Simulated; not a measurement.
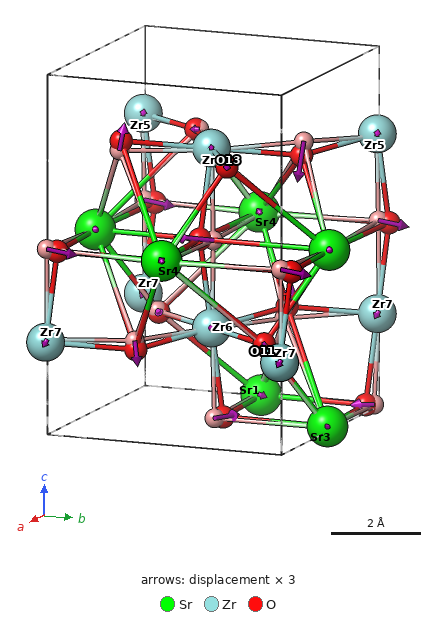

This is a relaxation of crystalline SrZrO3 (set up in P1). The starting structure is drawn faded, the final one solid; purple arrows show the displacements, magnified 3 times.

The picture is a ball-and-stick view of the cell of the calculation (origin shifted), seen slightly off an axis.

Method: DFT PBEsol, scalar-relativistic, plane waves, PAW. Set-up: plane-wave cutoff 420 eV; k-point mesh 2 × 2 × 2; occupations gaussian; smearing width 0.02 eV; mesh shifted by (0.5, 0.5, 0.5); no spin polarisation; atoms relaxed in a fixed cell; force threshold 0.03 eV/Å; at most 25 steps.

### What happened in the run?

After 4 geometry steps the energy has fallen by 33.5 meV per atom. Largest force component: 3 eV/Å at the start, 0.0047 eV/Å at the end. An O atom moves most: 0.34 Å roughly along [1 −1 0]. Largest moves by element: O 0.34 Å, Sr 0.08 Å, Zr 0.08 Å. The lattice vectors keep their values. Near-neighbour distances that change, for instance: O–Sr 2.508 → 2.813 Å, O–Sr 2.844 → 3.118 Å, O–Sr 2.893 → 2.628 Å, O–Sr 2.868 → 3.118 Å. Among the angles between lasting bonds that change: Zr–O–Zr 177.6° → 164.4°, Sr–O–Zr 102.8° → 90.8°, Zr–O–Zr 175.0° → 164.4°. The space group (tolerance 0.01 Å) goes from P1 (No. 1) to C2/m (No. 12).

Run time: the PBEsol relaxation behind this (20 atoms in its input) took 13 s (wall time) on 8 threads of Arm Neoverse V2, with a peak memory of 0.83 GiB. The command was `dft run input.yaml --threads 8 --pin off --max-ram 16384MiB --backend cpu --events-out ev --progress --plain --runs-dir out`. The host was shared with other jobs. The program was a development build.
